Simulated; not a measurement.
**Single-point calculation of ZrN**

ZrN (slab, 8 atoms in the cell), computed with DFT PBEsol, scalar-relativistic, plane waves, PAW, no spin polarisation.

The structure derives from an entry of the Crystallography Open Database. It belongs to a series of runs on one base structure; here: the substrate alone at its places in the stack. Figures and captions count atoms from 1; the log counts them from 0 in places.

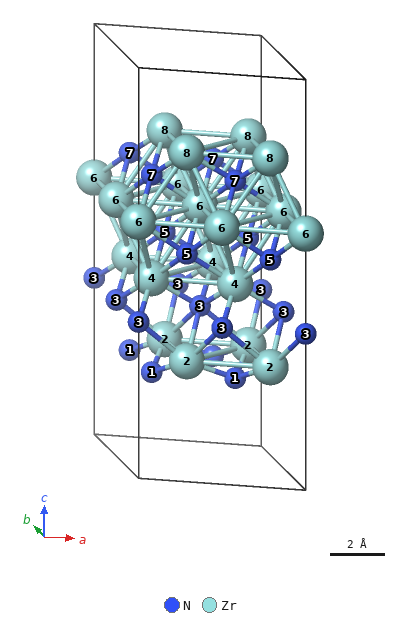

Fig. 1: The structure as given in the input (ball-and-stick view of the 2 × 2 repeat of the cell, with the vacuum cut short, seen slightly off an axis; atoms are numbered from 1 in the order of the input). An atom can appear more than once, as a periodic image.

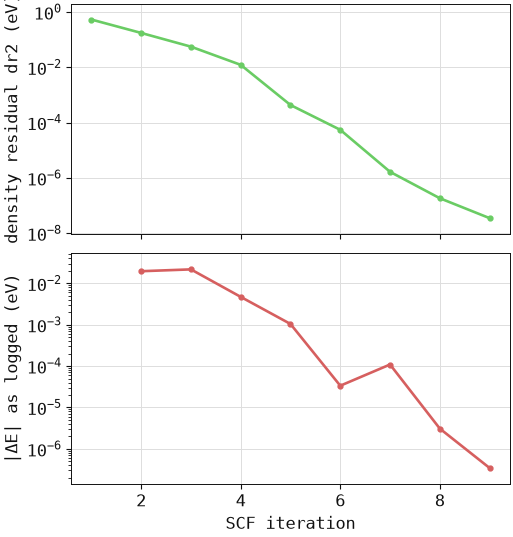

Fig. 2: Convergence of the self-consistent field: density residual dr2 and size of the energy change against the SCF iteration. The residual falls at every step.

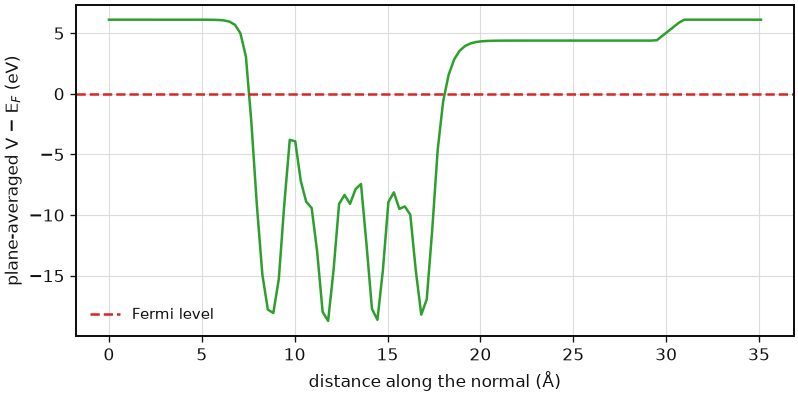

Fig. 3: Plane average of the electrostatic potential energy of an electron across the cell, from the Fermi level. The vacuum level lies 4.39 eV above the Fermi level on the upper side and 6.11 eV on the lower.

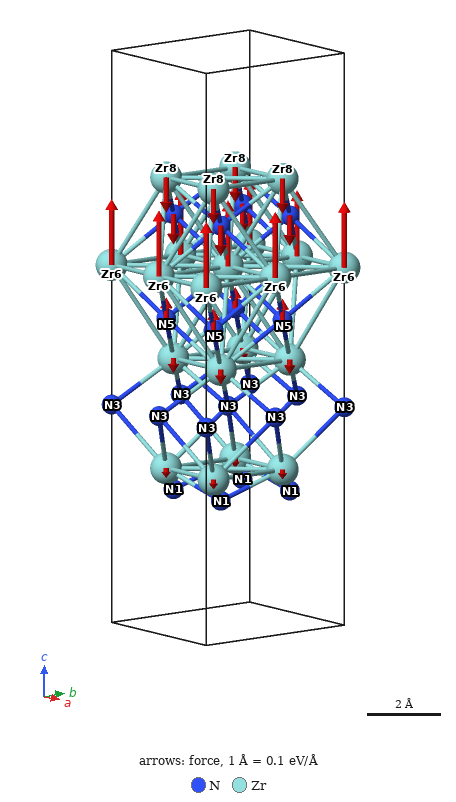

Fig. 4: Forces on the atoms as red arrows (ball-and-stick view of the 2 × 2 repeat of the cell, with the vacuum cut short, seen slightly off an axis; atoms are numbered from 1 in the order of the input); the smallest are left out. The largest act on Zr6 (0.18 eV/Å); Zr8 (0.10 eV/Å); N7 (0.08 eV/Å); N5 (0.06 eV/Å). The geometry is not a stationary point of this energy.

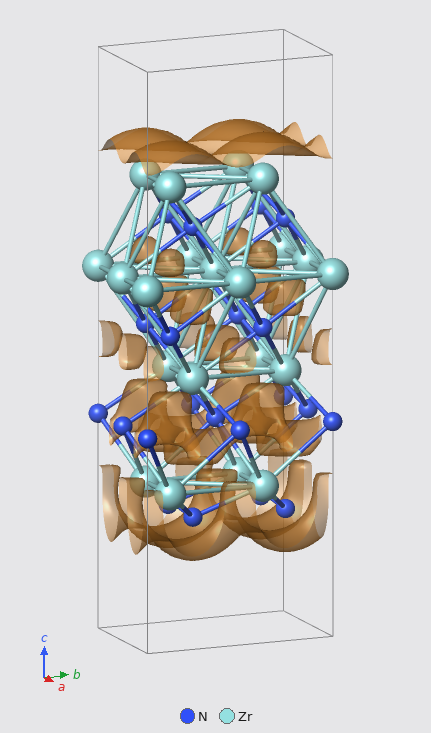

Fig. 5: Isosurface of the valence charge density (pseudo) at 0.15 e/Å³ (orange), seen slightly off an axis. Sticks mark near contacts. At this value the density is joined into sheets; it holds about 95 % of the electrons treated as valence (semicore included). On the grid the lowest density along these lines, outside the cores, is 0.86 e/Å³ (Zr–N, 2.02 Å), 0.19 e/Å³ (Zr–Zr, 3.14 Å), 0.55 e/Å³ (Zr–N, 2.21 Å) and 0.48 e/Å³ (Zr–N, 2.27 Å). The plotted fields are those of the smooth pseudo-waves, so they aren't physical inside the PAW spheres.

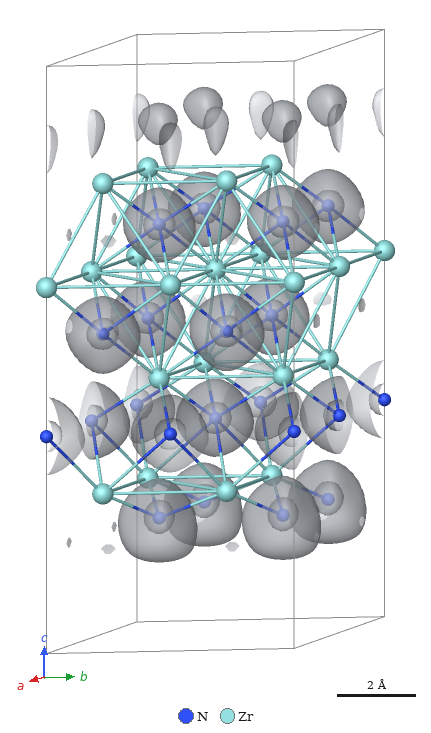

Fig. 6: Isosurface of the ELF at 0.65 (grey), seen slightly off an axis. Core shells and regions of very low density are left out. Sticks mark near contacts. Values along some short contacts: Zr–N (2.02 Å): the ELF peaks at about 0.80 in the valence shell of N, 0.6 Å from its nucleus, and drops to about 0.30 between the two atoms; no shared pair; the contact is polar. Zr–Zr (3.14 Å): the ELF is about 0.15 at the midpoint (no shared electron pair).

The input that produced these results follows, with the program's output.

**The input**
```yaml
crystal:
  lattice:
    - [3.2188796041, 0.0, 0.0]
    - [-1.6094398021, 2.7876315089, 0.0]
    - [0.0, 0.0, 35.4038262222]
  atoms:
    - { symbol: "N", position: [0.3333333333, 0.6666666667, 0.227981254] }
    - { symbol: Zr, position: [0.6666666667, 0.3333333333, 0.2500472302] }
    - { symbol: "N", position: [0.0, 0.0, 0.2964278508] }
    - { symbol: Zr, position: [0.3333333333, 0.6666666667, 0.3302725661] }
    - { symbol: "N", position: [0.6666666667, 0.3333333333, 0.3670429525] }
    - { symbol: Zr, position: [0.0, 0.0, 0.4055735995] }
    - { symbol: "N", position: [0.3333333333, 0.6666666667, 0.4429048243] }
    - { symbol: Zr, position: [0.6666666667, 0.3333333333, 0.4771926303] }
basis:
  ecutwfc: 420
kpoints:
  mp_grid: { grid: [12, 12, 1] }
hamiltonian:
  xc: pbesol
scf:
  occupations: { method: gaussian, width: 0.1 }
output:
  forces: true
  stress: true
  eigenvalues: true
  write_density: true
  write_potential: true
  elf: true
  volumetric_format: npy
efield:
  axis: 3
  dipole_correction: true
  ramp_width: 0.04
```

Command:
```bash
dft run input.yaml --threads 4 --pin off --max-ram 10240MiB --backend cpu --events-out ev --progress --plain --runs-dir out
```

**Output**
```
Engine: dft, x86_64-unknown-linux-gnu
Pseudopotentials: kind: paw
Pseudopotential: N, paw, valence charge 5, recommended cutoff 420 eV (normal), N.paw
Pseudopotential: Zr, paw, valence charge 12, recommended cutoff 420 eV (normal), Zr.paw
Functional definition: PBEsol
  exchange = pbesol_x
  correlation = pbesol_c
Crystal: 8 atoms, lattice volume = 317.680 Å³
Basis set: ecut = 420 eV, 6299 PW (Γ), exchange–correlation on 48×48×480 points (8 copies of the dense FFT grid, shifted against one another)
Bands: 42, of which v1, the nominal top of the filled ones, is band 34 counted from 1 (33 counted from 0)
Symmetry: 6 space group operations
Space group: P3m1 (ITA 156), of the structure as read, at distance tolerance 6.8e-5 Å
k-points: 19 of 144 (time reversal used)
Non-local potential: N, projectors of the file, l = 0: 2, l = 1: 2, l = 2: 1
Non-local potential: Zr, projectors of the file, l = 0: 3, l = 1: 2, l = 2: 2, l = 3: 2
PAW form: soft (Blöchl's): semilocal exchange-correlation on the pseudo side does not see the compensation charge
PAW frozen core: N, regenerated for the run's functional, and the local potential with it (the file was generated under x = pbe(κ = 0.804, μ = 0.2195149727645171), c = pbe(β = 0.06672455060314922))
PAW frozen core: Zr, regenerated for the run's functional, and the local potential with it (the file was generated under x = pbe(κ = 0.804, μ = 0.2195149727645171), c = pbe(β = 0.06672455060314922))
PAW one-centre angular grid: N, 110 points (default); XC on 64 Gauss nodes
PAW one-centre angular grid: Zr, 590 points (default); XC on 64 Gauss nodes
Initial density: superposition of atomic densities (neutral atoms: chi_scale 0, normalization atom), corrected by the library's trained network
Initial wavefunctions: pseudopotential atomic-orbital guess
Functional: x = pbesol(κ = 0.804, μ = 0.12345679012345678), c = pbesol(β = 0.046)
SCF iter   1: F=—  HF=-18040.300034 eV  |F-HF|=—  |Δ(HF+E_count)|=         —  Δρ=6.63e-3  dr2=5.31e-1  ethr=1.77e-3  p=0.078 e·Å  D=4.42e-2 V/Å  ΔV_dip=-1.56 eV  dr2_dipole=5.59e-2  V_vac-E_F(+/−)=4.85/6.41 eV  ⟨swp⟩=7.2  Hψ=3856  notcnv=0
efield: sawtooth ramp at fractional position 0.8326 (placed from the atoms, in the widest stretch of the axis that holds none; the zero of the levels goes with the place), width 0.0400; the density the first Hamiltonian is built on has a dipole p = 0.078 e·Å; the dipole correction subtracts the counter field D = 4.42e-2 V/Å, which shifts the + side's vacuum level by -1.56 eV against the − side's; the planar-averaged density in the ramp window peaks in size at 1.8e-6 e/Å³
preconditioner: auto → LDOS  [metal: Δε(μ)=0.088 eV  Ē_g=8.249 eV  σ=0.100 eV  W_gap=0.46  n_scr=22 (ndim 8)  ℏωp=12.5 eV  f_vac=0.644  D(μ)=3.72/eV (n_scr^D=16)  β→1.0]
SCF iter   2: F=—  HF=-18040.280453 eV  |F-HF|=—  |Δ(HF+E_count)|=   1.96e-2  Δρ=5.71e-3  dr2=1.74e-1  ethr=7.80e-4  p=0.085 e·Å  D=4.84e-2 V/Å  ΔV_dip=-1.71 eV  dr2_dipole=1.44e-2  V_vac-E_F(+/−)=4.47/6.18 eV  ⟨swp⟩=2.3  Hψ=1371  notcnv=0  defer=45
SCF iter   3: F=—  HF=-18040.258721 eV  |F-HF|=—  |Δ(HF+E_count)|=   2.17e-2  Δρ=2.38e-3  dr2=5.55e-2  ethr=2.56e-4  p=0.086 e·Å  D=4.87e-2 V/Å  ΔV_dip=-1.72 eV  dr2_dipole=1.04e-2  V_vac-E_F(+/−)=4.48/6.21 eV  ⟨swp⟩=2.1  Hψ=1212  notcnv=0  defer=45
SCF iter   4: F=—  HF=-18040.254026 eV  |F-HF|=—  |Δ(HF+E_count)|=   4.70e-3  Δρ=8.45e-4  dr2=1.22e-2  ethr=8.16e-5  p=0.084 e·Å  D=4.78e-2 V/Å  ΔV_dip=-1.69 eV  dr2_dipole=1.18e-3  V_vac-E_F(+/−)=4.44/6.14 eV  ⟨swp⟩=2.6  Hψ=1075  notcnv=0  defer=45
SCF iter   5: F=—  HF=-18040.252982 eV  |F-HF|=—  |Δ(HF+E_count)|=   1.04e-3  Δρ=1.74e-4  dr2=4.30e-4  ethr=1.80e-5  p=0.085 e·Å  D=4.85e-2 V/Å  ΔV_dip=-1.72 eV  dr2_dipole=4.51e-5  V_vac-E_F(+/−)=4.40/6.11 eV  ⟨swp⟩=2.0  Hψ=1084  notcnv=0  defer=45
SCF iter   6: F=—  HF=-18040.253015 eV  |F-HF|=—  |Δ(HF+E_count)|=   3.35e-5  Δρ=8.24e-5  dr2=5.46e-5  ethr=6.33e-7  p=0.085 e·Å  D=4.86e-2 V/Å  ΔV_dip=-1.72 eV  dr2_dipole=7.18e-6  V_vac-E_F(+/−)=4.39/6.11 eV  ⟨swp⟩=2.3  Hψ=1217  notcnv=0  defer=45
SCF iter   7: F=—  HF=-18040.252907 eV  |F-HF|=—  |Δ(HF+E_count)|=   1.09e-4  Δρ=1.96e-5  dr2=1.65e-6  ethr=8.03e-8  p=0.085 e·Å  D=4.86e-2 V/Å  ΔV_dip=-1.72 eV  dr2_dipole=3.77e-8  V_vac-E_F(+/−)=4.39/6.11 eV  ⟨swp⟩=2.1  Hψ=991  notcnv=0  defer=43
SCF iter   8: F=—  HF=-18040.252910 eV  |F-HF|=—  |Δ(HF+E_count)|=   3.08e-6  Δρ=7.94e-6  dr2=1.83e-7  ethr=2.42e-9  p=0.085 e·Å  D=4.86e-2 V/Å  ΔV_dip=-1.72 eV  dr2_dipole=5.33e-10  V_vac-E_F(+/−)=4.39/6.11 eV  ⟨swp⟩=2.8  Hψ=1474  notcnv=0  defer=43
SCF iter   9: F=-18040.252910 eV  HF=-18040.252910 eV  |F-HF|=8.81e-8  |Δ(HF+E_count)|=   3.44e-7  Δρ=3.27e-6  dr2=3.49e-8  ethr=1.47e-10  p=0.085 e·Å  D=4.86e-2 V/Å  ΔV_dip=-1.72 eV  dr2_dipole=1.52e-9  V_vac-E_F(+/−)=4.39/6.11 eV  ⟨swp⟩=20.8  Hψ=7768  notcnv=0
SCF 1 converged in 9 iterations: F = -18040.252910 eV  dr2 = 3.49e-8
  greatest PAW one-centre occupation: 0.996 electrons in one spin orbital (limit 2), on the Zr atom at site 7 (counted from 0), in its partial waves of l = 0
WARN: The output density's exchange-correlation potential varies sharply where the density is thin. Do not read a vacuum level from v_tot or v_xc, or from such a field of the output density. On a cell that repeats whose density bears no net charge and no dipole along the vacuum's axis use v_es (v_loc + v_h of the components); under efield.dipole_correction with no amplitude use v_es + v_field, which holds any external_charges[].barrier, or the levels of the report's work_function block, which leave it out; under a non-zero efield.amplitude the vacuum is tilted and has no level; on a cell that repeats and bears such a dipole with no correction it is tilted too, and efield.dipole_correction with no amplitude gives each side of its ramp a level where efield: is served; in a cell that repeats whose density bears a net charge (total_charge, or a fill off its count) it is curved and has none; of a slab under crystal.periodic whose density bears no net charge use v_es, which has a level on each side, short of where the two are joined; of another it falls or rises all the way out and has none; of a slab beside external_charges read slab_vacuum_level instead, which it has where they leave it neutral. The grid or the basis barely resolves most such structure, and the values can differ between equally converged runs; as a rule a tighter scf.convergence.dr2_threshold does not remove it. Where the density itself ripples (under the LDA too) a higher basis.ecutwfc lessens it. The files hold the spikes' plane waves up to the density's cutoff. Files: v_tot_of_output_density and the like, and their columns of v_z.tsv (output.write_potential); v_xc_of_output_density and the like, and their columns of v_comp_z.tsv (output.write_potential_components). Measured: with its Gaussian average of σ = 0.25 Å subtracted twice, the exchange-correlation potential is over 0.1 eV at 36 of the grid points where the equally averaged density (valence and model cores) is under 1e-3 e/Å³, and 0.309 eV at the most among them, at an averaged density of 5.4e-7 e/Å³. The input density's (outcome.potential() and, of a run that writes arrays, v_tot and v_xc) is over 0.1 eV, so measured, at 128 points of its own thin density, 0.135 eV at the most. See output.write_potential in the manual, Limitations
SCF converged after 9 iterations
Free energy (F): -18040.252910 eV
Harris-Foulkes:  -18040.252910 eV  (|F-HF|=8.81e-8)
Internal energy: -18040.232302 eV  (E = F + TS)
E sigma→0 (E₀):  -18040.242606 eV
Entropy (-TS):   -0.020608 eV (-2.576 meV/atom)
Fermi energy:    1.571076 eV
Dipole field:    D = 0.048665 V/Å  (p = 0.085438 e·Å, saw-weighted, corrected)
Work function:   Φ+ = 4.3877 eV   Φ− = 6.1107 eV
Levels:          The Fermi level and band energies are counted from a zero that moves with the ramp; work functions are not
--- Per-component energies (eV) ---
  E_band       = -1162.792389
  E_kinetic    = 1868.783626
  E_local      = -138962.751121  (includes V_loc(G=0)·N_el)
  E_nonlocal   = 501.725042
  E_hartree    = 68452.359828
  E_xc         = -887.745931
  E_vxc        = -1075.725629  (∫ρ·V_xc dr)
  E_paw        = -12087.474390  (= ΣΔE_a)
  E_vpaw       = -399.111886  (= ΣTr[D̂ρ^β])
  E_aug_tail   = 0.000459  (compensation charges beyond the density's cutoff)
  E_efield     = 0.002079  (sawtooth field / dipole correction)
  E_vefield    = -0.431582  (∫n·V_field dr)
  E_ewald      = 63074.092828
  E_core_change = 0.775277  (= ΣΔE_core)
  E_smearing   = -0.020608  (= −TS)
  E_closure    = -0.000000  (closes the sum)
  Σ components = -18040.252910   (vs F -18040.252910, Δ=0.00e0)
--- Forces (eV/Å), atoms counted from 1 ---
  atom   1  N     -0.00000000     0.00000000     0.01251161
  atom   2  Zr     0.00000000    -0.00000000    -0.02692260
  atom   3  N     -0.00000000    -0.00000000    -0.00313254
  atom   4  Zr    -0.00000000    -0.00000000    -0.04094571
  atom   5  N      0.00000000     0.00000000     0.05854668
  atom   6  Zr     0.00000000     0.00000000     0.18246374
  atom   7  N      0.00000000     0.00000000    -0.08456719
  atom   8  Zr    -0.00000000    -0.00000000    -0.09787965
  max |Σ_I F_I| component: 7.44e-5 eV/Å
--- Stress (GPa, compression-positive) ---
        1.492116       0.000000      -0.000000
        0.000000       1.492116      -0.000000
       -0.000000      -0.000000      -0.126349
  P = ⅓ Tr σ = 0.9526 GPa (9.526 kbar)
--- Band table (eV; the first three rows and the last of 19) ---
  k-point 0: bands = ["-47.9450", "-47.7262", "-47.4926", "-46.6846", "-26.5816", "-26.1358", "-25.6926", "-25.6926", "-25.5205", "-25.4782", "-25.4782", "-25.1810", "-25.1810", "-24.9751", "-24.4668", "-24.4668", "-14.4361", "-13.5657", "-12.6900", "-11.3164", "-5.6760", "-4.1578", "-3.9841", "-3.9841", "-3.1554", "-3.1554", "-2.3433", "-2.2193", "-2.2193", "-1.1521", "-0.8641", "-0.8641", "0.5794", "1.4751", "1.6074", "1.6074", "2.5421", "2.7521", "2.7521", "3.5845", "3.8789", "3.8789"]
  k-point 1: bands = ["-47.9376", "-47.7190", "-47.4867", "-46.6769", "-26.5562", "-26.1323", "-25.7650", "-25.7076", "-25.5684", "-25.4921", "-25.4859", "-25.2364", "-25.1918", "-24.9651", "-24.5446", "-24.4823", "-14.3274", "-13.5251", "-12.7154", "-11.2974", "-5.5489", "-4.3242", "-3.9280", "-3.7698", "-3.3541", "-3.1228", "-2.4656", "-2.2006", "-2.1786", "-1.3999", "-0.9604", "-0.7710", "0.6023", "1.1901", "1.6730", "1.7600", "2.4569", "2.9328", "2.9557", "3.4927", "3.7874", "3.9533"]
  k-point 2: bands = ["-47.9173", "-47.6991", "-47.4707", "-46.6560", "-26.4863", "-26.1407", "-25.9455", "-25.7481", "-25.7093", "-25.5300", "-25.4940", "-25.3770", "-25.2215", "-24.9472", "-24.7416", "-24.5243", "-14.0496", "-13.4493", "-12.7883", "-11.2196", "-5.2190", "-4.4191", "-3.8632", "-3.8042", "-3.4571", "-3.0621", "-2.7484", "-2.4547", "-2.1002", "-1.6018", "-1.0677", "-0.6456", "0.5051", "0.7249", "1.7942", "2.2142", "2.4652", "2.9869", "3.1996", "3.6711", "3.9324", "4.1830"]
  k-point 18: bands = ["-47.8191", "-47.6021", "-47.3937", "-46.5544", "-26.4109", "-26.4085", "-26.2778", "-26.1279", "-25.9662", "-25.9512", "-25.7409", "-25.5632", "-25.5427", "-25.3427", "-25.0897", "-24.7648", "-13.4643", "-13.3510", "-12.6499", "-10.6462", "-4.7536", "-4.3964", "-4.0973", "-3.8216", "-3.5159", "-3.4375", "-3.4076", "-2.8855", "-2.8137", "-1.3641", "-0.0675", "-0.0571", "1.1177", "1.4590", "2.3547", "2.9159", "2.9266", "3.8224", "3.8584", "4.4347", "4.6889", "4.7447"]
```

**Key numbers**

- outcome: converged
- electrons treated: 68
- free energy: −18040.2529 eV
- work function, top face: 4.39 eV
- work function, bottom face: 6.11 eV
- Fermi energy: 1.571 eV
- gap on the k-point mesh: none (metallic)
- work function (upper face): 4.39 eV
- largest force (length of the vector): 0.182 eV/Å
- hardware: 4 threads of Intel Xeon (Sapphire Rapids), 32 GiB of memory available, shared host
- wall time: 6.4 s (CPU time 24 s)
- peak memory: 0.82 GiB

**Notes**

The program warns: the exchange-correlation potential is rough where the density is thin.
